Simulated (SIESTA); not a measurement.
## A series of single points on CaMg2Bi2

System: CaMg2Bi2 (P-3m1, 5 atoms in the cell).
Method: Kohn-Sham DFT of a periodic cell, LDA, PseudoDojo 0.4 standard, converted to PSML, no spin polarisation (SIESTA 5.4.2).

The 7 runs differ only in the geometry, by an even scaling of the cell at fixed fractional positions. The structure derives from an entry of the Crystallography Open Database.

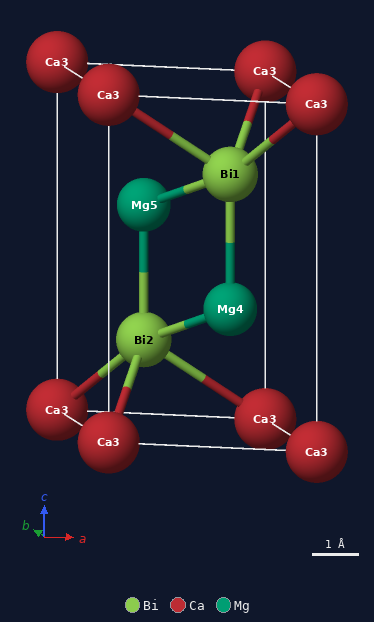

Figure 1. The structure of run 4 (ball-and-stick view of the cell of the calculation, seen slightly off an axis; atoms are numbered from 1 in the order of the input).

**Input of run 4**
```
SystemName                      CaMg2Bi2
SystemLabel                     CaMg2Bi2
NumberOfSpecies                 3
NumberOfAtoms                   5
%block ChemicalSpeciesLabel
  1  83 Bi
  2  20 Ca
  3  12 Mg
%endblock ChemicalSpeciesLabel

LatticeConstant                 1.0 Ang
%block LatticeVectors
     4.7300000000     0.0000000000     0.0000000000
    -2.3650000000     4.0963001599     0.0000000000
     0.0000000000     0.0000000000     7.6800000000
%endblock LatticeVectors
AtomicCoordinatesFormat         Fractional
%block AtomicCoordinatesAndAtomicSpecies
     0.6666666667     0.3333333333     0.7578000000  1  Bi
     0.3333333333     0.6666666667     0.2422000000  1  Bi
     0.0000000000     0.0000000000     0.0000000000  2  Ca
     0.6666666667     0.3333333333     0.3701000000  3  Mg
     0.3333333333     0.6666666667     0.6299000000  3  Mg
%endblock AtomicCoordinatesAndAtomicSpecies

%block kgrid.MonkhorstPack
    5   0   0  0.0
    0   5   0  0.0
    0   0   3  0.0
%endblock kgrid.MonkhorstPack
XC.Functional                   LDA
XC.Authors                      PW92
PAO.BasisSize                   DZP
PAO.EnergyShift                 0.003 Ry
Mesh.Cutoff                     800 Ry
OccupationFunction              FD
ElectronicTemperature           0.05 eV
MaxSCFIterations                120
SCF.MustConverge                false
SCF.Mixer.Method                Pulay
SCF.Mixer.Weight                0.25
SCF.Mixer.History               8
SCF.DM.Tolerance                5.0e-05
SCF.H.Tolerance                 1.0e-03 eV
WriteForces                     true
Charge.Mulliken                 end
%block PAO.Basis
  Bi 4
  n=6 0 2
    5.772 0.000
  n=6 1 2
    8.049 0.000
  n=5 2 2
    3.889 0.000
  n=6 2 1
    8.049
  Ca 5
  n=3 0 2
    3.561 0.000
  n=4 0 2
    9.500 0.000
  n=3 1 2
    4.098 0.000
  n=4 1 1
    9.500
  n=3 2 1
    7.000
  Mg 4
  n=2 0 2
    2.614 0.000
  n=3 0 2
    8.196 0.000
  n=2 1 2
    2.949 0.000
  n=3 1 1
    8.196
%endblock PAO.Basis
```

Command:
```bash
siesta < CaMg2Bi2.fdf > CaMg2Bi2.out 2>&1
```

Run 6 differs from it as follows:
```diff
-     4.7300000000     0.0000000000     0.0000000000
-    -2.3650000000     4.0963001599     0.0000000000
-     0.0000000000     0.0000000000     7.6800000000
+     4.7922439801     0.0000000000     0.0000000000
+    -2.3961219900     4.1502050279     0.0000000000
+     0.0000000000     0.0000000000     7.7810642213
```

**Results, with one run withheld**

```csv
run,volume per atom (Å³),"free energy per atom, from the lowest run given (meV)",pressure (GPa),gap on the mesh (eV)
1,27.975,5.88,1.75,0.61
2,28.570,1.24,0.78,0.55
3,29.166,0.00,−0.08,0.47
4,29.761,1.80,−0.86,0.40
5,30.356,6.35,−1.57,0.33
6,30.951,?,?,?
7,31.546,22.58,−2.75,0.20
```

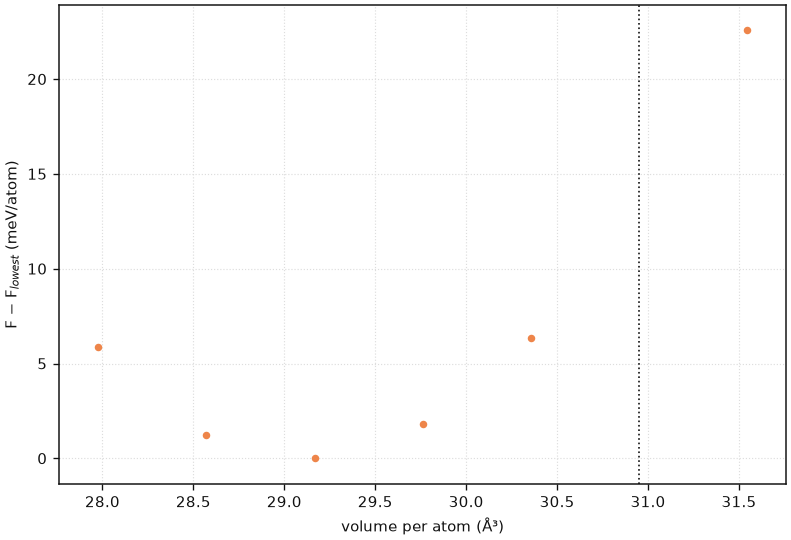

Figure 2. Free energy per atom of the runs given; the dotted line marks run 6.

What should run 6 give?

A cubic polynomial in V^(−2/3) (the Birch–Murnaghan form), fitted to the 6 runs given, misses them by under 0.01 meV per atom. With x = V^(−2/3) − 0.10468 Å⁻², it reads F = 0.74595 − 1508.1 x + 7.395e+05 x² + 7.8981e+05 x³ (meV per atom). At run 6 it gives 13.36 meV per atom, and the run itself gives 13.36. The slope of the fit gives a pressure −dF/dV of −2.20 GPa there, and the run prints −2.20 GPa. The fit has its minimum at 29.100 Å³ per atom, where V d²F/dV² gives 40.6 GPa. Cell shape and fractional positions are held, so this is the stiffness under even scaling; the relaxed bulk modulus wasn't computed. The gap on the mesh goes, without turning, from 0.61 eV in run 1 to 0.20 eV in run 7; run 6 has 0.26 eV. These are gaps of this functional on this mesh, which can miss the band edges; they aren't the measured gap.

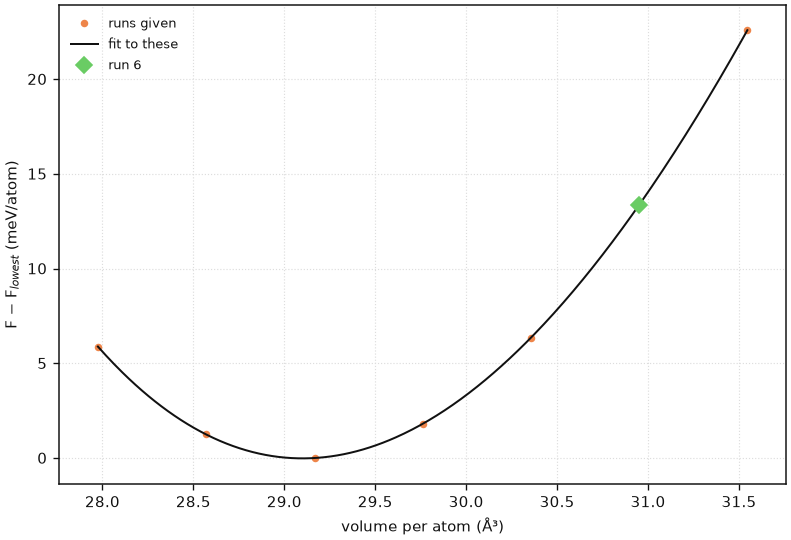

Figure 3. The fit and the withheld run.

**Some lines of the output (run 6)**
```
[...]
outcell: Cell volume (Ang**3)        :    154.7560
stepf: Fermi-Dirac step function
siesta: Etot    =     -8736.859416
siesta: FreeEng =     -8736.859462
        iscf     Eharris(eV)        E_KS(eV)     FreeEng(eV)     dDmax    Ef(eV) dHmax(eV)
siesta: E_KS(eV) =            -8737.9536
siesta: E_KS - E_eggbox =     -8737.9536
siesta: Etot    =     -8737.953590
siesta: FreeEng =     -8737.954397
siesta:         Fermi =      -4.260941
siesta: Cell volume =        154.755992 Ang**3
    Orbital volume contribution        =           6.398762 eV
```

Notes: Points of doubt noted for this run: mulliken charges of long orbitals. Spin–orbit coupling is left out, which matters for Bi. With a small basis of atomic orbitals these values can differ much from converged plane-wave results.

Timing: 7 timed runs behind this (LDA single point; inputs of 5 atoms) took 81 to 88 s of wall time each (median 84 s), on one thread of Arm Neoverse V1. Launch command of the longest: `siesta CaMg2Bi2.fdf > CaMg2Bi2.out 2>&1`. The hosts were shared, so the times are rough.
